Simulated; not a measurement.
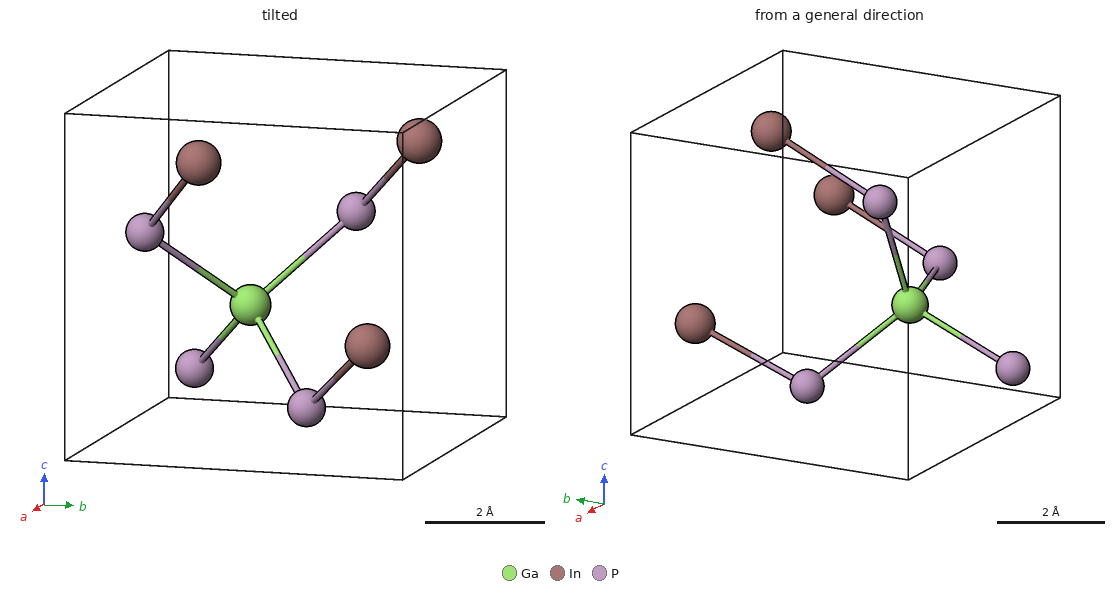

Structure drawing (ball-and-stick), viewed slightly off an axis and from a general direction. One supercell is framed, with atoms on its boundary repeated. The host is InP, in a cell of 8 sites, and the cell carries a charge of -1.

Name the defect and give its surroundings.

Gallium on an indium site (a substitutional impurity). It is bonded to four P in a tetrahedral arrangement at about 2.5 Å.

Run with DFT PBE, scalar-relativistic, plane waves, PAW and these settings: an energy cutoff of 420 eV, a 3×3×3 grid in reciprocal space, Gaussian smearing of 0.02 eV, collinear spins.

Is a magnetic moment found?

No net moment in this solution; with an odd number of electrons that comes from partly filled bands.

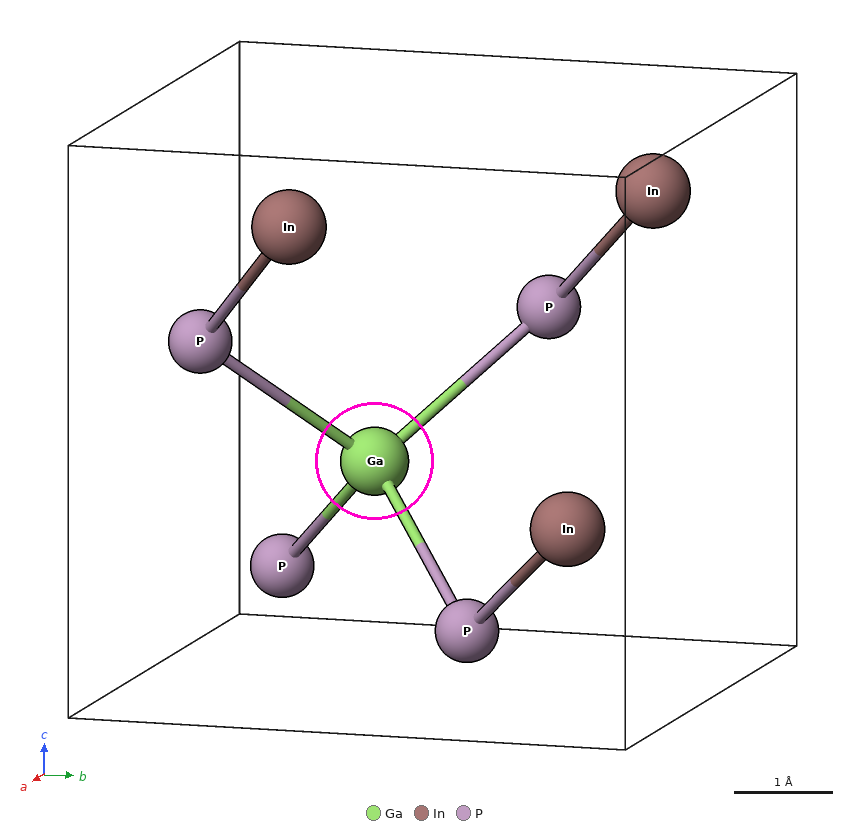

The same cell with a ring at the defect's site.

The atoms were relaxed in the host's cell with DFT PBE, scalar-relativistic, plane waves, PAW.

Time and hardware: the PBE relaxation behind this (8 atoms in its input) took 5 s of wall time on 4 threads of Intel Xeon 6975P-C (Granite Rapids), with a peak memory of 0.61 GiB. The machine was shared with other jobs. The program was a development build.
